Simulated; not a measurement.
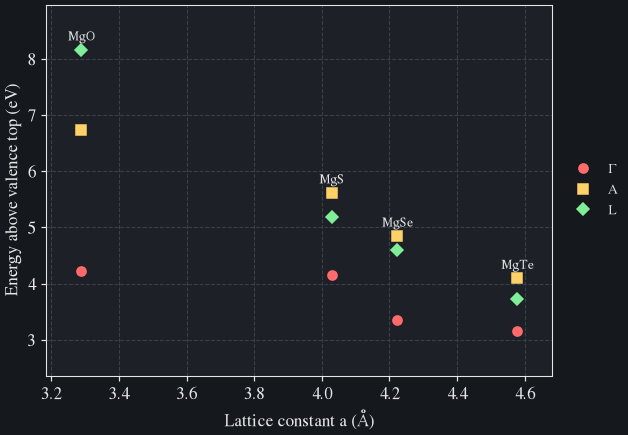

Lowest conduction level at each named k point, counted from the valence-band top at Γ, for four wurtzite crystals against the lattice constant, each in a cell relaxed with r2SCAN. All by the program with r2SCAN, without spin-orbit coupling, no moments; potentials: built-in PAW set.

> How does the value at Γ change from O to Te?

MgO 4.22, MgS 4.15, MgSe 3.35 and MgTe 3.16 eV: it falls by 1.06 eV overall, and MgO and MgS lie too close to rank.

> With the valence top at Γ, which of these have their lowest conduction level there too?

MgO, MgS, MgSe and MgTe (direct among these points).

```
compound  a (Å)   k mesh  Γ (eV)  A (eV)  L (eV)
     MgO  3.288  12×12×6    4.22    6.73    8.17
     MgS  4.029  12×12×4    4.15    5.62    5.19
    MgSe  4.223  12×12×4    3.35    4.85    4.60
    MgTe  4.578    6×6×4    3.16    4.10    3.72
```

The PAW data sets were made with another functional. LDA, GGA and most meta-GGA functionals understate gaps. Spin-orbit coupling is left out, which matters for Te and Se. The usual form of MgO is rocksalt. The usual form of MgS is rocksalt. The usual form of MgSe is rocksalt.

Run times: 4 timed runs behind this (r2SCAN single point; inputs of 4 atoms) took 5.6 to 16 s of wall time each, on 2 to 4 threads of AMD EPYC 7R43 (Zen 3) or Arm Neoverse V1. The hosts were shared with other jobs. The program was a development build.
